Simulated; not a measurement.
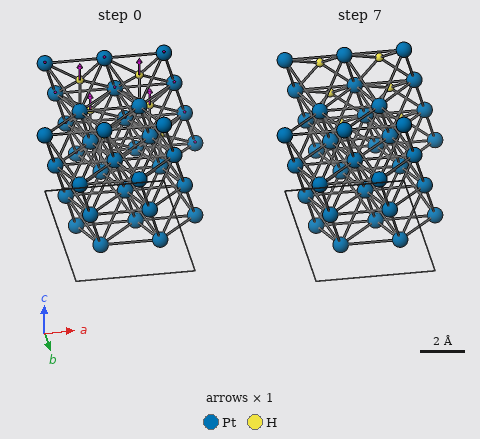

The structure of a slab of composition HPt$_{4}$ (cut from the Fm-3m phase) before (left) and after (right) a constrained relaxation, at one scale. The purple arrows give the displacements, at their true length.

The picture is a ball-and-stick view of the 2 × 3 repeat of the cell, outlined in the plane, without the vacuum, seen from a free direction.

Case: H put over a Pt atom of a lower plane. The slab is the (1 0 0) face of Pt with H on it. 2 atoms are held fixed.

Theory: DFT PBEsol, scalar-relativistic, plane waves, PAW.

Input
```yaml
crystal:
  lattice:
    - [2.7704872841, 0.0, 0.0]
    - [0.0, 2.7704872841, 0.0]
    - [0.0, 0.0, 24.8770910374]
  atoms:
    - { symbol: Pt, position: [0.5, 0.5, 0.3416798205] }
    - { symbol: Pt, position: [0.0, 0.0, 0.4204281896] }
    - { symbol: Pt, position: [0.5, 0.5, 0.4982057973] }
    - { symbol: Pt, position: [0.0, 0.0, 0.5745140848] }
    - { symbol: H, position: [0.5, 0.5, 0.5656706071] }
basis:
  ecutwfc: 420
kpoints:
  mp_grid: { grid: [10, 10, 1] }
hamiltonian:
  xc: pbesol
scf:
  occupations: { method: gaussian, width: 0.1 }
output:
  forces: true
  eigenvalues: true
  write_density: true
  write_potential: true
  elf: true
  volumetric_format: npy
relax:
  adjacent_minimum: "off"
  f_tol: 0.03
  max_steps: 70
  constraints: [{ sites: [0, 1] }]
efield:
  axis: 3
  dipole_correction: true
  ramp_width: 0.04
```

Command:
```bash
dft run input.yaml --threads 2 --pin off --max-ram 5120MiB --backend cpu --events-out ev --progress --plain --runs-dir out
```

Question: What changed between the two?

Answer: Over 6 accepted moves (7 points after the start) the energy falls by 0.647 eV per cell of the calculation. The largest force component left free by the constraints goes from 2.5 to 0.016 eV/Å. 1 step only repeated the SCF at the same geometry. The atom that moves furthest is H5 (0.91 Å along the normal (+c)). Largest moves by element: H 0.91 Å, Pt 0.16 Å. The cell stays as it was. Near-neighbour distances that change, for instance: Pt3–H5 1.678 → 2.572 Å, Pt3–Pt4 2.728 → 2.832 Å, Pt4–H5 1.971 → 2.029 Å, Pt2–Pt3 2.753 → 2.764 Å. Near contacts open, among them: Pt3–H5 (1.68 → 2.57 Å). Among the angles between lasting bonds that change: Pt4–H5–Pt4 167.2° → 149.9°, Pt4–H5–Pt4 89.3° → 86.1°.

Limits of the set-up: the periodic images lie only 2.8 Å apart, so the values are limited by the cell's size.

The PBEsol relaxation behind this (5 atoms in its input) took 64 s of wall time on 2 threads of Arm Neoverse V2, with a peak memory of 0.48 GiB. The host was shared, and the program was a development build.
